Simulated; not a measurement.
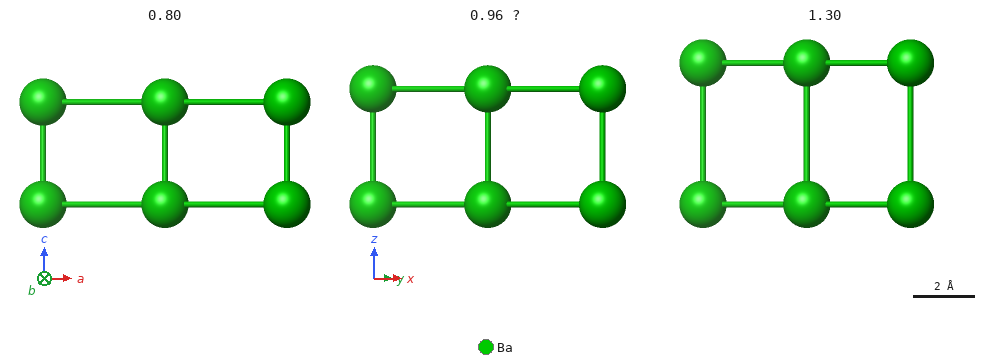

A scan of solid Ba (P6/mmm): the ratio of the cell's length along z to its lengths across, counted as 1 for the reference, is changed at fixed volume (a c/a path), with the atoms kept at their fractional coordinates. x, y and z are the Cartesian axes of the input. The picture is a ball-and-stick view of the cell of the calculation, repeated 2 × 2 × 1 with one cell outlined, seen along the b axis.

The calculation used an electronic-structure code, DFT PBE, scalar-relativistic, plane waves, PAW. (plane-wave cutoff 420 eV; k-point mesh 15 × 15 × 14; occupations gaussian; smearing width 0.15 eV; no spin polarisation). Energies (free energies at the smearing named) are counted from the cell as listed in its source, which wasn't relaxed.

```csv
axial ratio over its reference value,energy change (meV/atom)
0.80,296.8
0.85,163.8
0.92,49.3
0.96,?
1.00,0.0
1.05,1.9
1.10,21.0
1.20,93.7
1.30,197.9
```

**Fill in the missing row.**

A straight line between the two neighbours gives 24.7 meV/atom. A cubic through the four nearest rows (0.85, 0.92, 1.00, 1.05) gives, with Lagrange weights, (−0.0686)(163.8) + (0.5440)(49.3) + (0.6600)(0.0) + (−0.1354)(1.9) = 15.3 meV/atom. The calculation gives 15.3 meV/atom, so the cubic is right to the digits shown and the straight line 9.4 meV/atom too high, as the curve bends upwards here.

The whole profile:

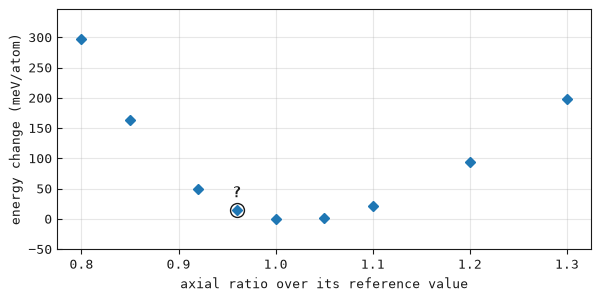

Timing: 9 of the runs behind this (PBE single point) took 5.8 to 9.6 s of wall time each (median 6.8 s), on one thread (processor not recorded). The program was a development build.
